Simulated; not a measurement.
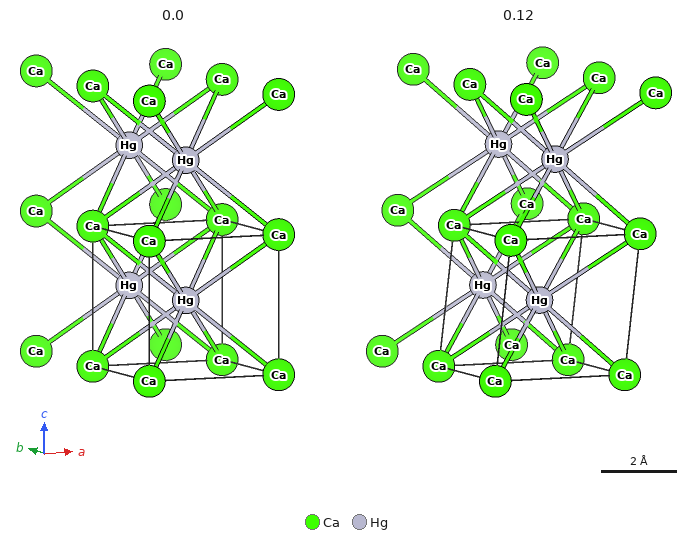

Solid CaHg (set up in Pm-3m), under shear of c along a (cell held, atoms fixed by symmetry), with energies (extrapolated to zero smearing) counted from the relaxed crystal, which is the row at zero. The picture shows the first and the last member. A ball-and-stick model of the cell of the calculation, repeated 1 × 2 × 2 with one cell outlined, seen slightly off an axis.

Computed with an electronic-structure code: DFT PBE, scalar-relativistic, plane waves, PAW. Settings: plane-wave cutoff 420 eV; k-point mesh 12 × 12 × 12; occupations gaussian; smearing width 0.1 eV; no spin polarisation.

```tsv
strain	energy (meV/atom)	a (Å)	c (Å)
0.0	0.00	3.800	3.800
0.02	0.80	3.800	3.800
0.04	3.38	3.800	3.803
0.06	?	?	?
0.08	14.24	3.800	3.812
0.12	31.42	3.800	3.827
```

Fill in the missing row.

A parabola through three neighbouring rows (0.02, 0.04, 0.08) gives, with Lagrange weights, (−0.3333)(0.80) + (1.0000)(3.38) + (0.3333)(14.24) = 7.86 meV/atom. The calculation gives 7.89 meV/atom (a = 3.800 Å, c = 3.806 Å). The estimate is 0.03 meV/atom too low. From the first member to the last: Ca–Hg 3.290 → 3.427 Å, Ca–Hg 3.290 → 3.164 Å.

The whole series:

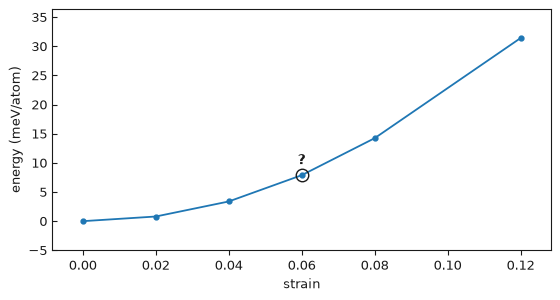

Timing: 6 of the runs behind this (PBE single point; inputs of 2 atoms) took 4.4 to 31 s of wall time each (median 24 s), on one thread (processor not recorded). The program was a development build.
